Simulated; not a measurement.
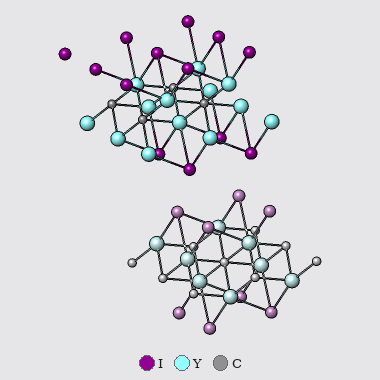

The system is a bilayer of two Y₂CI₂ sheets (10 atoms in the cell); the picture shows the structure at the first grid point; the lower layer is drawn fainter. 
- The upper layer of a bilayer is slid over the lower one; relaxed at each slide: nothing; the origin of the map has I6 above I5; the distance between the facing planes is held at 3.98 Å.
- Places are given modulo a cell vector. The map is drawn in real space over the plane of the slide.
- Grid: 6 × 6 points; 10 points were computed and 26 follow by symmetry.
- All energies are given in meV/Å² relative to the lowest grid point.
- At a held distance the lowest stacking need not be the one that binds best once the distance relaxes.
- Theory: DFT PBE+D3(BJ), scalar-relativistic, plane waves, PAW. Settings: cutoff 420 eV, k-mesh 9×9×1, gaussian smearing 0.05 eV, no spin polarisation.

Its coordinates:

```xyz
10
Lattice="3.8328 0.0000 0.0000 -1.9164 3.3193 0.0000 0.0000 0.0000 31.3601" Properties=species:S:1:pos:R:3 pbc="T T T"
I     0.0000    2.2129    4.5000
Y     1.9164    1.1064    6.6588
C     0.0000    0.0000    7.9650
Y     0.0000    2.2129    9.2713
I     1.9164    1.1064   11.4301
I     1.9164    1.1064   15.4101
Y     3.8328    0.0000   17.5688
C     1.9164   -1.1064   18.8751
Y     1.9164    1.1064   20.1813
I     3.8328    0.0000   22.3401
```

Range: slide of the upper layer along the first cell vector from 0.000 to 0.833; slide of the upper layer along the second cell vector from 0.000 to 0.833.

### What landscape does the calculation give?

The lowest grid point is at (4/6, 2/6) of the cell vectors. There is a further well near (2/6, 4/6) of the cell vectors (0.039 meV/Å² above the lowest at that grid point). The highest grid point, (0/6, 0/6) of the cell vectors, lies 2.48 meV/Å² above the lowest. On the interpolated surface the easiest way out of the lowest well to the well at (2/6, 4/6) of the cell vectors passes a barrier of about 0.27 meV/Å². Facing atoms of the upper layer at the lowest point: I above Y of a deeper plane, the Y behind them above I; at the highest: I above I, the Y behind them above C.

| second ↓, first → | 0/6 | 1/6 | 2/6 | 3/6 | 4/6 | 5/6 |
| --- | --- | --- | --- | --- | --- | --- |
| 5/6 | 1.92 | 1.09 | 0.29 | 0.29 | 1.09 | 1.92 |
| 4/6 | 0.81 | 0.29 | 0.04 | 0.29 | 0.81 | 1.08 |
| 3/6 | 0.27 | 0.29 | 0.29 | 0.27 | 0.26 | 0.26 |
| 2/6 | 0.81 | 1.09 | 0.81 | 0.26 | 0.00 | 0.26 |
| 1/6 | 1.92 | 1.92 | 1.08 | 0.26 | 0.26 | 1.08 |
| 0/6 | 2.48 | 1.92 | 0.81 | 0.27 | 0.81 | 1.92 |

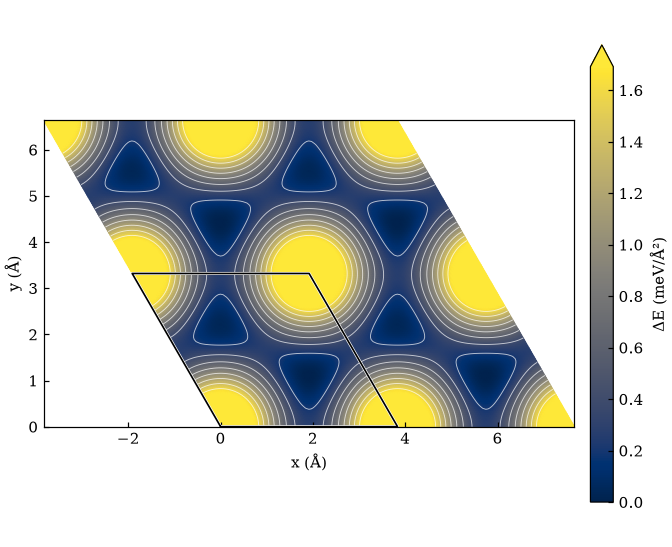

In the figure: a smooth colour map with a few white contour lines, the outline of one cell of the 2 × 2 shown, one colour for all values above the top of the scale. Between grid points the surface is interpolated.

Each point was launched as `dft run input.yaml --threads 1 --pin off --max-ram 3072MiB --backend cpu --events-out ev --progress --plain --runs-dir out`. The whole map (10 points run) took 14 min on 1 thread of Arm Neoverse V2, on a shared host.
